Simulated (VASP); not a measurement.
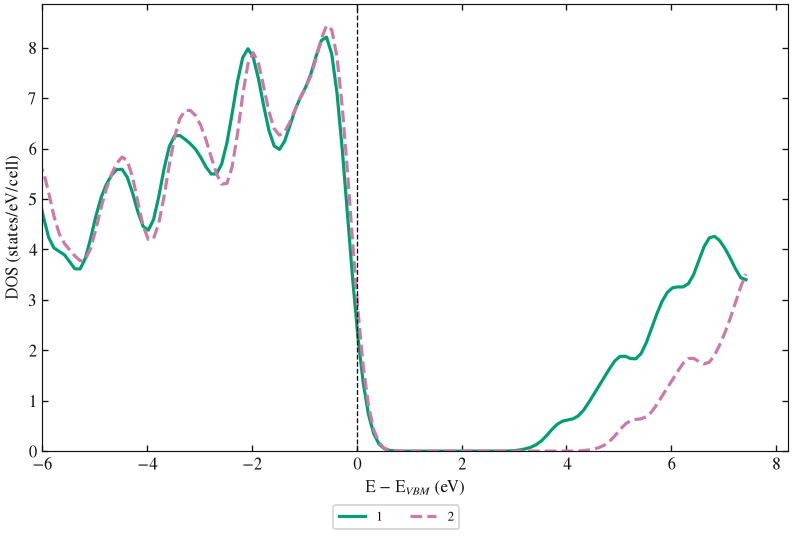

Total densities of states of Si3N4, space group Fd-3m, 14 atoms in the primitive cell (cubic a = 7.744 Å), by two methods on the same cell. The DOS curves are built from the levels of the k mesh with Gaussians 0.55 eV wide, which also blur the band edges; ripples of that width can come from the mesh. Each is counted from its own valence-band top.

Q: Which curve is which? The methods: TB-mBJ, PBE.

A: 1 is PBE; 2 is TB-mBJ. PBE gives a gap of 3.40 eV and TB-mBJ gives a gap of 4.72 eV.

Settings. PBE: VASP PAW PBE potentials, release 64 (Si, N), no spin polarisation, no spin-orbit coupling, 6×6×6 k mesh, 520 eV cutoff, Gaussian smearing of 0.03 eV (VASP 6.6.1). TB-mBJ: VASP PAW PBE potentials, release 64 (Si, N), no spin polarisation, no spin-orbit coupling, 6×6×6 k mesh, 520 eV cutoff, Gaussian smearing of 0.03 eV (VASP).

Gaps are the smallest over all k points computed. The usual form of Si3N4 is hexagonal (α or β). The cell was derived from a database entry in an earlier step, so it needn't be the measured one. LDA, GGA and most meta-GGA functionals understate gaps. TB-mBJ: the PAW data sets were made with another functional. TB-mBJ: this is a model potential built to give gaps, with no total energy. The cell is at 5 GPa in PBE.

Wall times with 14 atoms in the input: PBE band structure, 3.6 min; TB-mBJ band structure, 4.4 min. They ran on 4 MPI ranks of Intel Xeon 6975P-C (Granite Rapids). Launch command: `mpirun -np 4 vasp_std > vasp.out`. Each time covers all that its run computed. The hosts were shared with other jobs.
